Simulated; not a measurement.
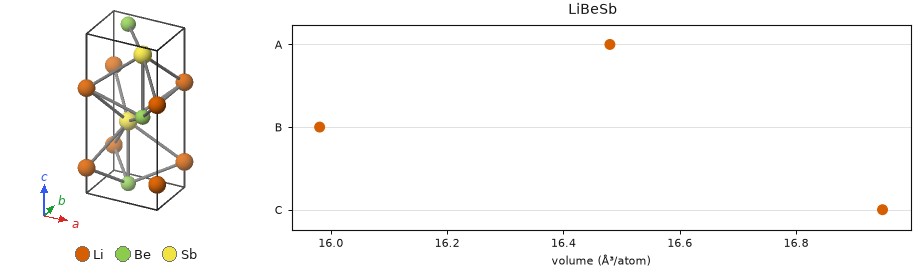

The picture above shows the volume by functional for LiBeSb, space group P6_3mc (No. 186). The labels are replaced by letters. In alphabetical order the cases are: PBE; PBE+D3(BJ); PBEsol. The conventional cell is drawn beside the plot.

The given structure:
```
Li Be Sb
1.0
     4.15400    0.00000    0.00000
    -2.07700    3.59747    0.00000
     0.00000    0.00000    6.73900
Li Be Sb
2 2 2
Cartesian
  0.0000 0.0000 1.0715
  0.0000 0.0000 4.4410
  0.0000 2.3983 0.0000
  2.0770 1.1992 3.3695
  0.0000 2.3983 2.6349
  2.0770 1.1992 6.0044
```

Calculation: volume and cell lengths of one structure relaxed by several density functionals; plane waves with PAW datasets, Γ-centred k mesh. All runs: no spin polarisation.

- occupations: Gaussian
- smearing width: 0.02 eV

The space group named is that of the starting cell.

### Which letter stands for which functional?

A: PBEsol (16.5 Å³/atom); B: PBE+D3(BJ) (16.0 Å³/atom); C: PBE (16.9 Å³/atom).

Caveats: odd k mesh can miss points on the zone edge.

Wall time of the runs with 6 atoms in the input, where recorded: PBE cell relaxation, 26 s; PBEsol cell relaxation, 27 s; PBE+D3(BJ) cell relaxation, 36 s. They ran on one thread of Intel Xeon 6975P-C (Granite Rapids). The times give a sense of scale, and aren't a controlled comparison. The hosts were shared with other jobs. The program was a development build.
